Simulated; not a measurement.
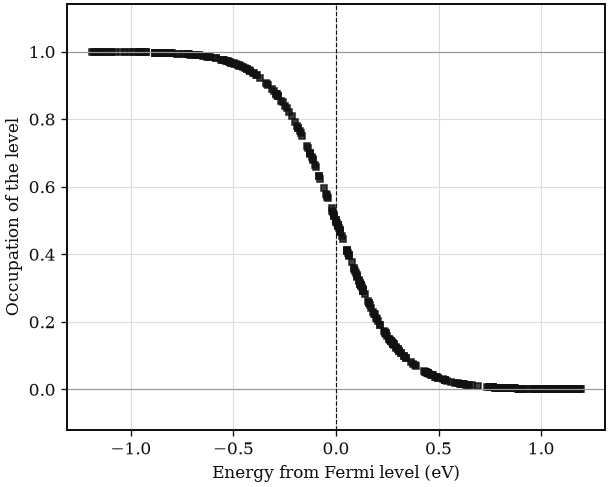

Occupations of the one-electron levels of the k mesh against their energy, from a run on TaS2, space group P-3m1 (No. 164), 3 atoms in the cell, with the program.

Question: Which smearing scheme was used (Fermi-Dirac, Gaussian, Methfessel-Paxton or cold), and about what width?

Answer: Fermi-Dirac smearing with a width of 0.15 eV. The occupations stay between 0 and 1 and have long exponential tails; the slope at the Fermi level is 1/(4 × width).

The run behind this (3 atoms in its input) took 4.3 min (wall time) on one thread of Intel Xeon Platinum 8259CL (Skylake/Cascade Lake). The host was shared with other jobs. The program was a development build.
